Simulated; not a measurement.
SnGe (space group Pmma, No. 51): coordinates from a relaxation with DFT PBE, scalar-relativistic, plane waves, PAW.

```
CELL_PARAMETERS angstrom
4.36812 0.00000 0.00000
0.00000 4.40666 0.00000
0.00000 0.00000 6.26046
ATOMIC_POSITIONS crystal
Ge 0.25000 0.00000 0.10977
Sn 0.75000 0.50000 0.64318
Sn 0.25000 0.50000 0.35682
Ge 0.75000 0.00000 0.89023
```

Bonds are taken as Ge–Ge below 2.9 Å, Ge–Sn below 3 Å and Sn–Sn below 3.2 Å; no other contact counts. Simplification: prune 0- and 1-connected atoms, fold 2-connected ones into links.

What net does this leave?

The result is a uninodal 4-connected, three-periodic net: Ge and Sn are 4-connected nodes. It is the dia net, known from diamond, zinc blende and cristobalite. It is a single net, without interpenetration.

| node | links | point symbol | coordination sequence |
| --- | --- | --- | --- |
| Ge and Sn | 4 | 6^6 | 4 12 24 42 64 92 124 162 204 252 |

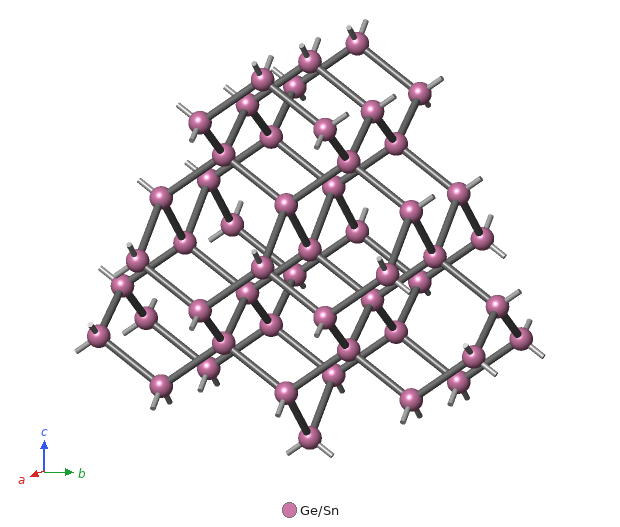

Nodes are coloured by topological kind. Edges to nodes outside the piece are drawn as stubs.

Time and hardware: the PBE cell relaxation behind this (4 atoms in its input) took 4.1 min of wall time on one thread of Arm Neoverse V2, with a peak memory of 0.78 GiB. The host was shared, so the time is rough. The program was a development build.
